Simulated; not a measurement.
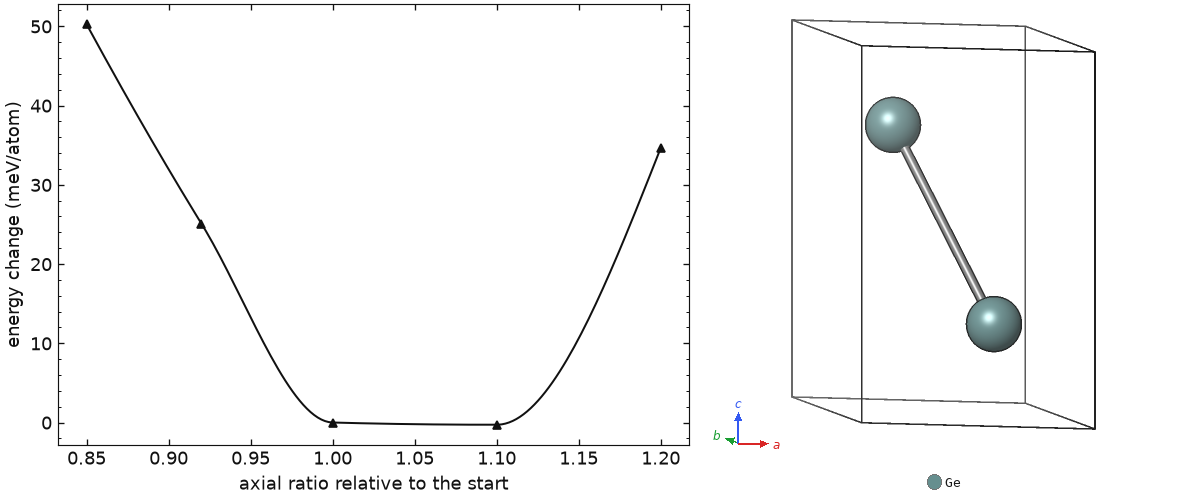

Plotted: energy change against relative axial ratio for Ge, space group Cmcm (No. 63). The cell is drawn beside the plot.

The given structure:
```xyz
2
Lattice="1.4881 -2.5947 0.0000 1.4881 2.5947 0.0000 0.0000 0.0000 4.7276" Properties=species:S:1:pos:R:3 pbc="T T T"
Ge    1.4881   -0.8643    1.1819
Ge    1.4881    0.8643    3.5457
```

Calculation: deformation of a crystal at fixed volume, lengths along the axis scaled against those across it, fractional coordinates fixed, by plane-wave density functional theory with PAW datasets, free energies less that of the undisturbed cell, pressure positive in compression; scalar-relativistic. Level: PBE with D3(BJ), no spin polarisation.

wave cutoff 420 eV; k mesh 20×20×12; occupations Gaussian; smearing width 0.15 eV; k shift (0, 0, 0) (mesh steps); start as given; path axial; axis direction (0, 0, 1) (Cartesian unit vector).

From this curve and the settings, what does the calculation give for the pressure at the same points?

The pressure goes from 2.524 GPa at relative axial ratio 0.85 to 2.364 GPa at 1.20, not monotonically, with a low of 0.899 GPa at 1.00.

| axial ratio relative to the start | pressure (GPa) |
| --- | --- |
| 0.85 | 2.524 |
| 0.92 | 1.370 |
| 1.00 | 0.899 |
| 1.10 | 1.221 |
| 1.20 | 2.364 |

Keep in mind: reference crystal is not relaxed; the atomic fractions, and in a volume scan the shape, are frozen while scaling, which makes layered, chain and framework solids too stiff.

Run times: 5 of the runs behind this (PBE+D3(BJ) single point; inputs of 2 atoms) took 41 to 45 s of wall time each (median 43 s), on one thread (processor not recorded). The program was a development build.
